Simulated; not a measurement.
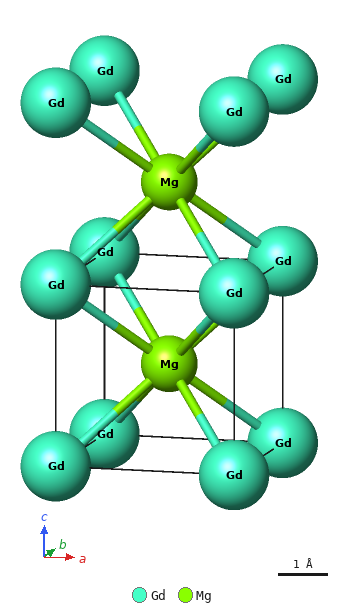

This is crystalline GdMg (set up in Pm-3m). The picture is a ball-and-stick view of the cell of the calculation, repeated 1 × 1 × 2 with one cell outlined, seen slightly off an axis.

Level of theory: DFT, PBE, all-electron PAW with datasets made for the crystal, scalar-relativistic. Set-up: plane-wave cutoff 260 eV; k-point mesh 11 × 11 × 11; occupations fermi dirac; smearing width 0.05 eV; collinear spin.

Now this is done to it. All lengths are scaled by +2.0 % (volume +6.0 %), the atoms keeping their fractional coordinates. No relaxation follows.

Question: What does the calculation give for the changed structure?

Answer: The energy rises by 8.0 meV per atom. The pressure goes from 0.3 to −1.7 GPa. All forces vanish by symmetry. The absolute magnetisation per cell goes from 7.58 to 7.57 μB (net moment 7.58 and 7.56 μB). Among the bonded contacts that change: Gd–Mg 3.312 → 3.377 Å. The space group stays Pm-3m (No. 221).

Drawn alike, the variant:

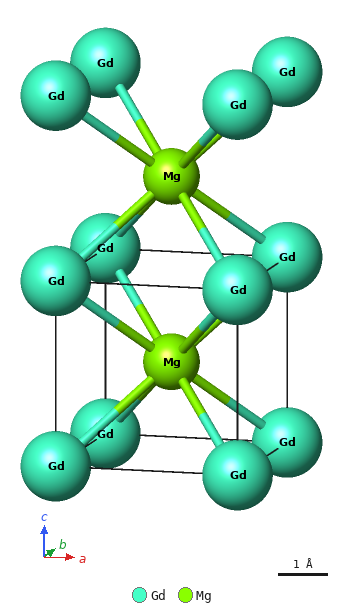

Cost: of two timed runs behind this (inputs of 2 atoms), the shorter took 42 s of wall time and the longer 56 s, on one thread (processor not recorded). Launch command: `dft run input.yaml --threads 1 --pin off --max-ram 3072MiB --backend cpu --events-out ev --progress --plain --runs-dir out`. The program was a development build.
